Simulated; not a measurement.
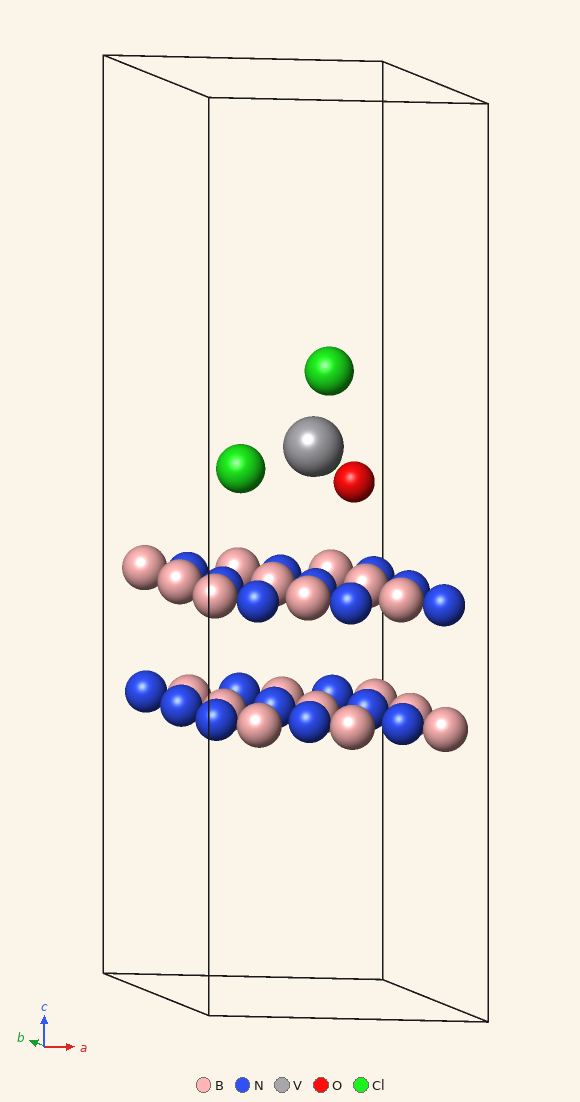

Structure drawing (spheres-only), viewed from the side at a slight tilt. Thin lines show the simulation cell, with boundary atoms drawn in all their periodic places.

VB₁₈N₁₈Cl₃O, a = 7.52 Å, b = 7.52 Å, c = 24.80 Å, α = 90.00°, β = 90.00°, γ = 120.00°.

Results below were computed with DFT PBE+D3(BJ), scalar-relativistic, plane waves, PAW; the settings were a 420 eV plane-wave basis, Brillouin-zone sampling on a 3×3×1 mesh, Gaussian smearing of 0.05 eV, no spin polarisation.

What does the calculation say: metal or gapped?

A semiconductor at this level, with a gap of 0.65 eV on the k-mesh (the true edges may lie between mesh points, so the gap can be somewhat smaller).

The structure was taken from a structure based on an entry of the Crystallography Open Database, from which, or from its relaxed cell, a slab was cut and an adsorbate added. The atoms were relaxed in a fixed cell with DFT PBE+D3(BJ), scalar-relativistic, plane waves, PAW, but for 18 held in place.

Timing: the PBE+D3(BJ) relaxation behind this (41 atoms in its input) took 3 min of wall time on 4 threads of AMD EPYC 9R45 (Zen 5), with a peak memory of 3.5 GiB. The host was shared with other jobs. The program was a development build.
